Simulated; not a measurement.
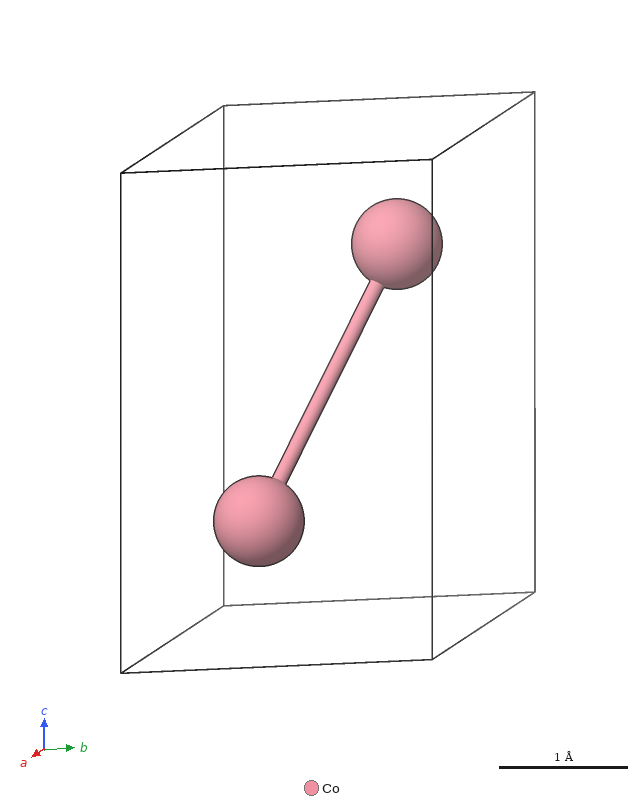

The crystal in a ball-and-stick representation, seen slightly off an axis. The edges of the conventional unit cell are marked. Cell: a = 2.49 Å, b = 2.49 Å, c = 4.03 Å, α = 90.00°, β = 90.00°, γ = 120.00°.

The structure comes from a structure listed in the Materials Project. Earlier steps of the study may have refined or changed the cell and positions. It went into a calculation with the program.

**What is this?**

The element is cobalt. The structure has P6_3/mmc (No. 194) symmetry and a primitive hexagonal lattice. It belongs to the family called hexagonal close-packed (Mg type). The cell holds two atoms. Co sits among twelve Co in an anticuboctahedral arrangement at about 2.5 Å. The bonds build a three-dimensional framework.

Theory: DFT PBE, scalar-relativistic, plane waves, PAW. Numerical settings: plane waves up to 420 eV, an 18×18×10 sampling of the Brillouin zone, Gaussian smearing of 0.1 eV, collinear spins.

**Which atoms carry magnetic moments in this run, and how do they order?**

The state reached is ferromagnetic. Sizes: Co 1.7 μB; net moment 3.2 μB in the run's cell of 2 atoms.

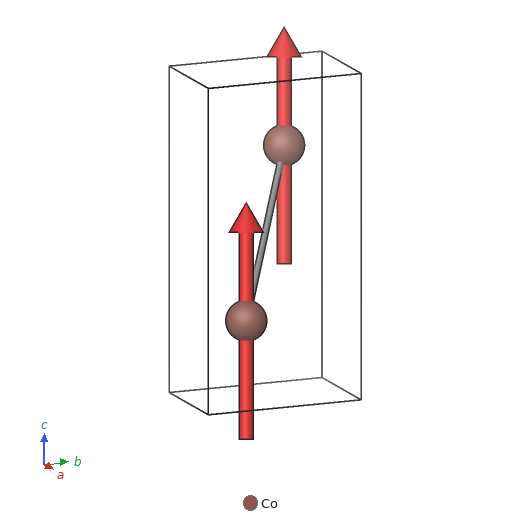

Site moments above 0.25 μB as arrows, small induced ones on non-metal atoms left out (red along the largest or up, blue against, purple across). The run's cell of 2 atoms is drawn.

**Is it conducting or gapped at this level?**

No gap: in this calculation bands cross the Fermi level.

**Is the structure in equilibrium?**

Yes. All forces vanish to within 0.01 eV/Å. The pressure is 0.0 GPa, close to zero.

The run behind this (2 atoms in its input, 2 SCF iterations) took 48 s on one thread of Arm Neoverse V1, with a peak memory of 0.47 GiB. Command: `dft run input.yaml --threads 1 --pin off --max-ram 2560MiB --backend cpu --events-out ev --progress --plain --runs-dir out`. The host was shared, and the program was a development build.
